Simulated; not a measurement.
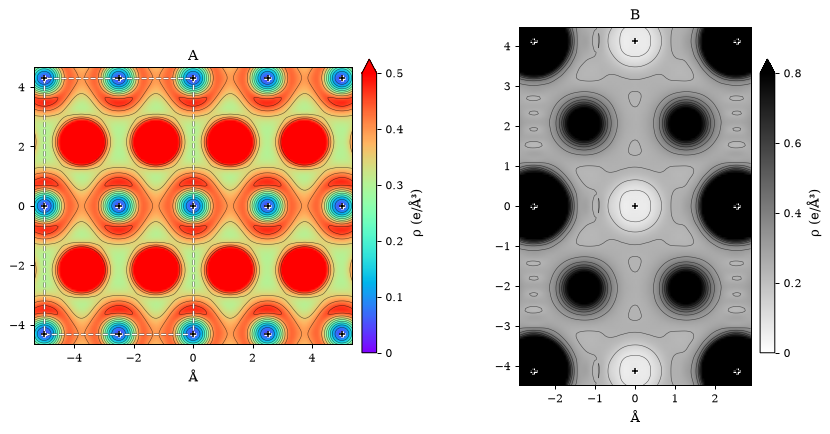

The valence charge density (pseudo) of 2 systems, each on a plane through atoms (crosses mark nuclei in the plane).

These are results of DFT LDA, scalar-relativistic, plane waves, PAW, not measurements.

System 1: AlCu$_{3}$, the (010) plane of the conventional cell. Space group P6₃/mmc; a cell that goes back to a database of computed crystals (as listed there, or changed since), not necessarily the ambient phase; computed without spin polarisation.

```
Al Cu
1.0
     5.08051    0.00000    0.00000
    -2.54025    4.39985    0.00000
     0.00000    0.00000    4.12978
Al Cu
2 6
Direct
  0.66667 0.33333 0.25000
  0.33333 0.66667 0.75000
  0.33036 0.16518 0.75000
  0.83482 0.16518 0.75000
  0.83482 0.66964 0.75000
  0.66964 0.83482 0.25000
  0.16518 0.83482 0.25000
  0.16518 0.33036 0.25000
```

System 2: Ta$_{2}$Si, the (110) plane of the conventional cell. Space group I4/mcm; a cell that goes back to a database of computed crystals (as listed there, or changed since), not necessarily the ambient phase.

```xyz
12
Lattice="6.0927 0.0000 0.0000 0.0000 6.0927 0.0000 0.0000 0.0000 5.0095" Properties=species:S:1:pos:R:3 pbc="T T T"
Ta    2.0535    0.9928    2.5048
Ta    5.0999    4.0392    0.0000
Ta    2.0535    5.0999    0.0000
Ta    5.0999    2.0535    2.5048
Ta    0.9928    2.0535    0.0000
Ta    4.0392    5.0999    2.5048
Ta    4.0392    0.9928    0.0000
Ta    0.9928    4.0392    2.5048
Si    0.0000    0.0000    1.2524
Si    3.0464    3.0464    3.7571
Si    0.0000    0.0000    3.7571
Si    3.0464    3.0464    1.2524
```

### Match each panel to its system.

Panel A is system 2, Ta$_{2}$Si: the plane holds Si. Si–Si (2.50 Å): ρ is about 0.4 e/Å³ halfway. Panel B is system 1, AlCu$_{3}$: the plane holds Al and Cu. Al–Cu (2.54 Å): ρ at the midpoint is about 0.29 e/Å³, with its minimum of 0.23 e/Å³ about 1.0 Å from Al.

Of two timed runs behind this (LDA cell relaxation; inputs of 6 to 8 atoms), the shorter took 1.9 min of wall time and the longer 2.9 min, on 2 threads of AMD EPYC (Zen 3) or Intel Xeon Platinum 8259CL (Skylake/Cascade Lake). Launch command of the longer: `dft run input.yaml --threads 2 --pin off --max-ram 7168MiB --backend cpu --events-out ev --progress --plain --runs-dir out`. The hosts were shared, and the program was a development build.
